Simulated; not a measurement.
# Calculations on AlRh

## 1. Relaxation

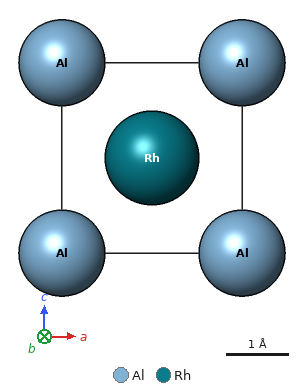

This is the input geometry for a relaxation of solid AlRh (set up in P4/mmm). A spheres-only model of the cell of the calculation, seen along the b axis.

Case: uniaxial strain along c of +4.5 %; a, b and atoms relaxed.

All numbers below come from DFT PBEsol, scalar-relativistic, plane waves, PAW.

Input file:
```yaml
crystal:
  lattice:
    - [2.9382742309, 0.0, 0.0]
    - [0.0, 2.9382742309, 0.0]
    - [0.0, 0.0, 3.105432689]
  atoms:
    - { symbol: Al, position: [0.0, 0.0, 0.0] }
    - { symbol: Rh, position: [0.5, 0.5, 0.5] }
basis:
  ecutwfc: 420
kpoints:
  mp_grid: { grid: [14, 14, 14] }
hamiltonian:
  xc: pbesol
scf:
  occupations: { method: gaussian, width: 0.1 }
output:
  forces: true
  stress: true
  eigenvalues: true
relax:
  adjacent_minimum: "off"
  f_tol: 0.008
  max_steps: 40
  cell: { stress_tol: 0.015, fix: [c, angles] }
```

Command:
```bash
dft run input.yaml --threads 1 --pin off --max-ram 1331MiB --backend cpu --events-out ev --progress --plain --runs-dir out
```

Question: Predict the outcome.

Answer: After 2 accepted moves (3 points after the start) the energy has fallen by 0.7 meV per atom. All forces vanish by symmetry, so only the cell relaxes. Pressure: −3.81 GPa at the start and −1.99 GPa at the end. The SCF was repeated once at an unchanged geometry on a basis and grid sized afresh for the cell, which shifted the energy by 0.1 meV per atom at most. No atom moves by more than 0.005 Å relative to the cell. The drawn cell changes as follows: a = b 2.938 → 2.925 Å (−0.4 %), c unchanged at 3.105 Å; the volume changes by −0.9 %. Some distances before and after: Al1–Al1 2.938 → 2.925 Å, Rh2–Rh2 2.938 → 2.925 Å, Al1–Rh2 2.594 → 2.586 Å. The space group stays P4/mmm (No. 123).

## 2. A change

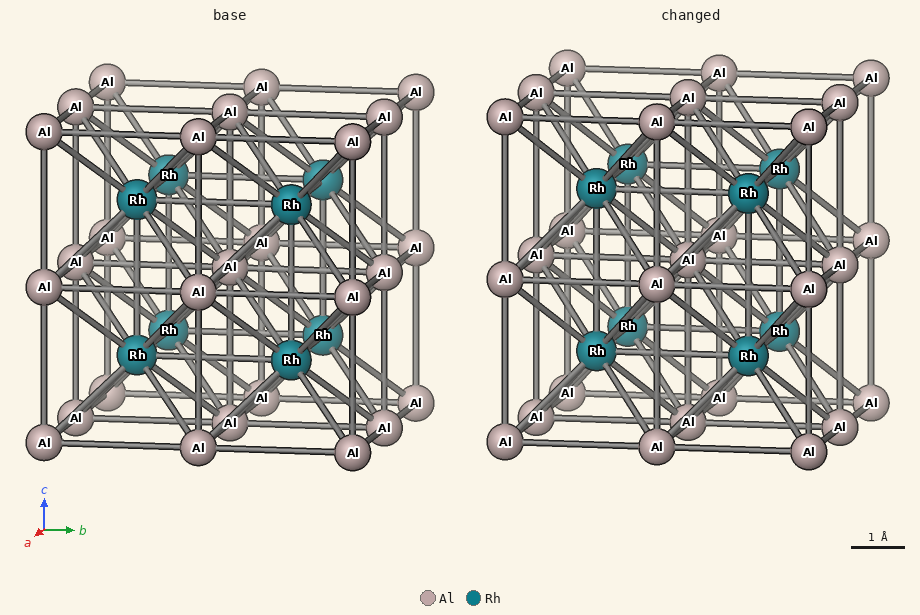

Left: a crystal of AlRh (set up in Pm-3m). Right: the same structure after one change, at the same scale. The picture is a ball-and-stick view of the cell of the calculation, repeated 2 × 2 × 2 with one cell outlined, seen slightly off an axis.

Method: DFT PBEsol, scalar-relativistic, plane waves, PAW. Settings: plane-wave cutoff 420 eV; k-point mesh 14 × 14 × 14; occupations gaussian; smearing width 0.1 eV; no spin polarisation.

Q: What distinguishes the right structure from the left one?

A: Uniaxial strain along c, +4.5 %, is applied. The a and b axes and the atoms are relaxed.

Q: How do the computed properties respond?

A: The volume changes by +1.3 %, with a = b 2.972 → 2.925 Å (−1.6 %), c 2.972 → 3.105 Å (+4.5 %). No atom moves by more than 0.005 Å relative to the cell. Near-neighbour distances before and after: Al–Al 2.972 → 2.925 to 3.105 Å, Rh–Rh 2.972 → 2.925 to 3.105 Å, Al–Rh 2.574 → 2.586 Å. The space group (tolerance 0.01 Å) goes from Pm-3m (No. 221) to P4/mmm (No. 123). Energy change: +14.9 meV per atom. Pressure: 0.0 GPa before, −2.0 GPa after. The principal stresses (compression positive) are −5.9 GPa along c and none across it.

## 3. Series

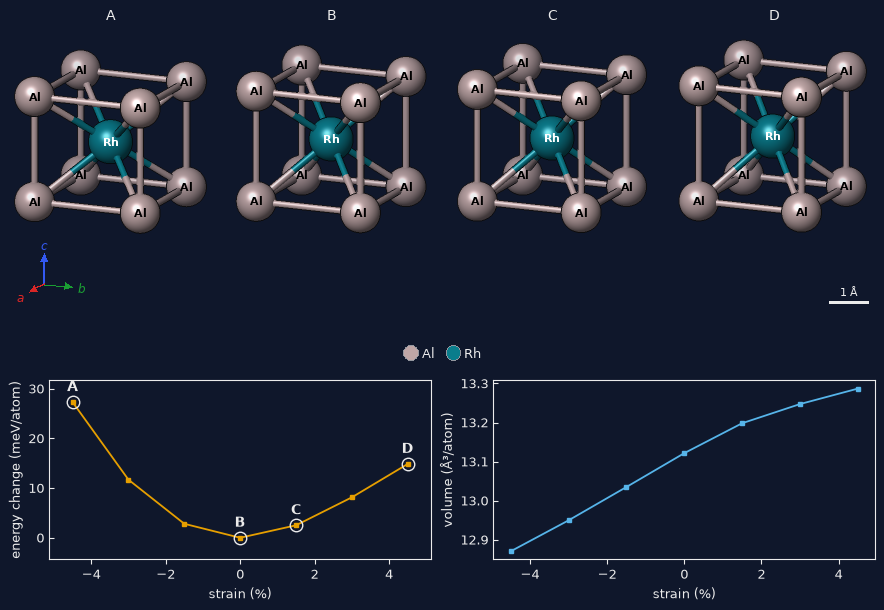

Members of a series of calculations on a crystal of AlRh (set up in Pm-3m), marked on the first curve. A ball-and-stick model of the cell of the calculation, seen slightly off an axis.

The calculation used an electronic-structure code, DFT PBEsol, scalar-relativistic, plane waves, PAW. (plane-wave cutoff 420 eV; k-point mesh 14 × 14 × 14; occupations gaussian; smearing width 0.1 eV; no spin polarisation)

Question: Which kind of strain is it, and how does the structure respond?

Answer: Uniaxial strain along c; a, b and atoms relaxed. A (strain −4.5 %): energy change 27.3 meV/atom, volume 12.87 Å³ per atom. B (strain 0.0 %): energy change 0.0 meV/atom, volume 13.12 Å³ per atom. C (strain 1.5 %): energy change 2.5 meV/atom, volume 13.20 Å³ per atom. D (strain 4.5 %): energy change 14.9 meV/atom, volume 13.29 Å³ per atom. The rest compares A with D. Cell: a = b 3.012 → 2.925 Å (−2.9 %), c 2.838 → 3.105 Å (+9.4 %). Volume +3.2 %. Some distances before and after: Al–Al 2.838 → 3.105 Å, Rh–Rh 2.838 → 3.105 Å, Al–Al 3.012 → 2.925 Å.

Wall time of the runs with 2 atoms in the input, where recorded: PBEsol single point, 2 s; PBEsol cell relaxation (6 runs), 21 to 23 s each. They ran on one thread (processor not recorded). This isn't a like-for-like benchmark. The program was a development build.
